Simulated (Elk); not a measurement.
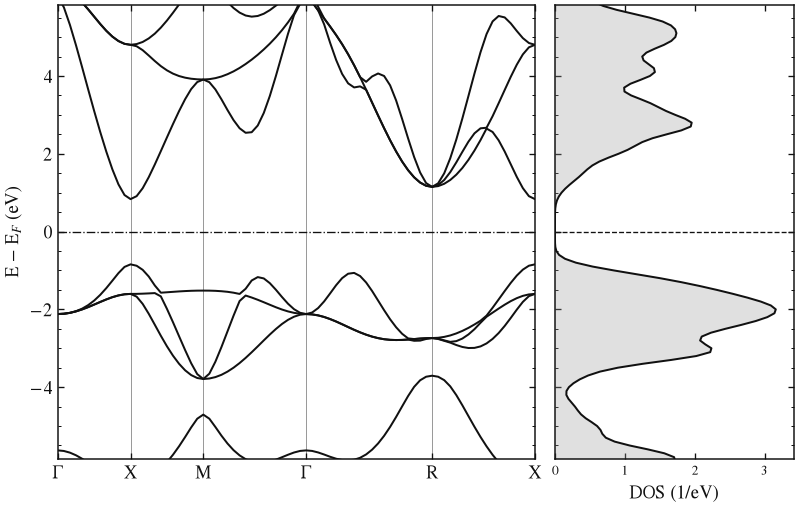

Band structure and density of states. Energies are counted from the Fermi level. The DOS curve is built from the levels of the k mesh with Gaussians 0.55 eV wide, which also blur the band edges; ripples of that width can come from the mesh.

Question: What lattice type does the k path imply?

Answer: A simple cubic lattice: the path Γ–X–M–Γ–R–X runs through the special points of its Brillouin zone.

System: CsCl-type TlBr, space group Pm-3m, 2 atoms in the cell.

```
Tl Br
1.0
     3.98000    0.00000    0.00000
     0.00000    3.98000    0.00000
     0.00000    0.00000    3.98000
Tl Br
1 1
Direct
  0.00000 0.00000 0.00000
  0.50000 0.50000 0.50000
```

Level of theory: LDA, all-electron APW+lo, no spin polarisation, no spin-orbit coupling, 7×7×7 k mesh, Fermi-Dirac smearing of 0.05 eV; code Elk.

Question: Metal, semiconductor or insulator, and what is the gap?

Answer: The material is gapped. The gap along this path is 1.68 eV and direct: both edges lie at X.

Question: Where is the tallest peak of the filled states in the window?

Answer: Within the window shown, the tallest peak of the filled states lies 1.2 eV under the valence-band top, at about 3.2 states per eV and cell.

Spin-orbit coupling is left out, which matters for Tl and Br.

Run time: the LDA band structure behind this (2 atoms in its input) took 21 s on 4 threads of Intel Xeon at 2.5 GHz (Skylake/Cascade Lake). The command was `OMP_NUM_THREADS=4 elk`. The host was shared with other jobs, which can slow a run.
